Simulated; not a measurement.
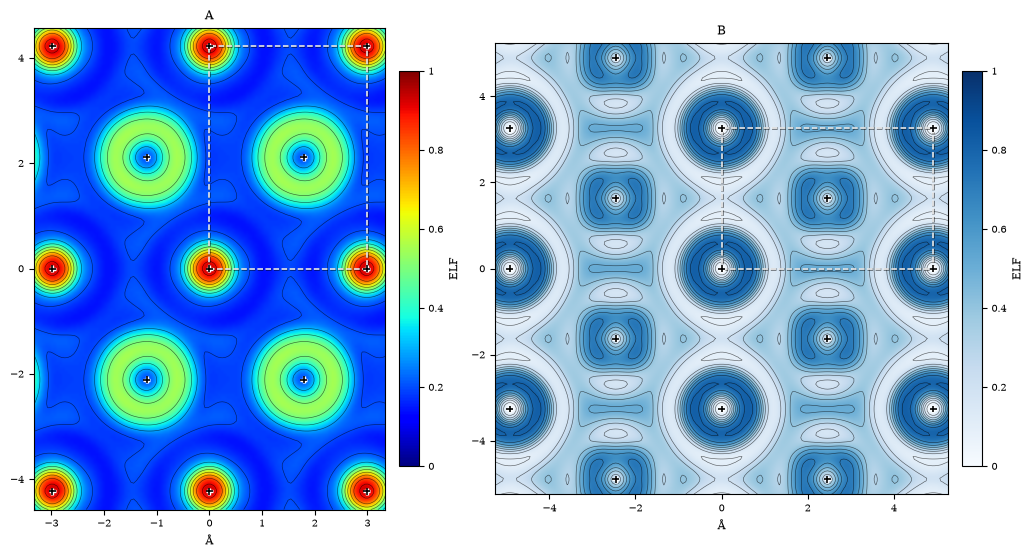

The ELF of 2 systems, each on a plane through atoms (crosses mark nuclei in the plane).

Theory: DFT r2SCAN, scalar-relativistic, plane waves, PAW.

System 1: ZrOs, the (100) plane of the conventional cell. Space group Cmmm; changed on purpose from its base cell (strain +0.1312 x Voigt [0, 0, 0, 0, 0, 1], atoms carried along); computed pressure about 5 GPa in this cell; computed without spin polarisation.

```
CELL_PARAMETERS angstrom
3.04895 -3.04895 0.00000
3.47705 3.47705 0.00000
0.00000 0.00000 3.26300
ATOMIC_POSITIONS crystal
Zr 0.50000 0.00000 0.50000
Zr 0.00000 0.50000 0.50000
Os 0.00000 0.00000 0.00000
Os 0.50000 0.50000 0.00000
```

System 2: CuPd, the (110) plane of the conventional cell. Space group P4mm; changed on purpose from its base cell (atom 1 (Cu) moved by (-0.300, +0.000) A along y and z); not relaxed (largest force 1.9 eV/Å); computed pressure about 5 GPa in this cell; computed without spin polarisation.

Q: Match each panel to its system.

A: Panel A is system 2, CuPd: the plane holds Cu and Pd. Cu–Pd (2.43 Å): the ELF is about 0.20 at the midpoint: no shared electron pair shows on this line. Panel B is system 1, ZrOs: the plane holds Zr and Os. Zr–Os (2.95 Å): the ELF is about 0.30 at the midpoint (no localised pair shows between them).

Time and hardware: of two timed runs behind this (r2SCAN single point; inputs of 2 atoms), the shorter took 38 s of wall time and the longer 62 s, on one thread of Arm Neoverse V2. Launch command: `dft run input.yaml --threads 1 --pin off --max-ram 2560MiB --backend cpu --events-out ev --progress --plain --runs-dir out`. The hosts were shared, so the times are rough. The program was a development build.
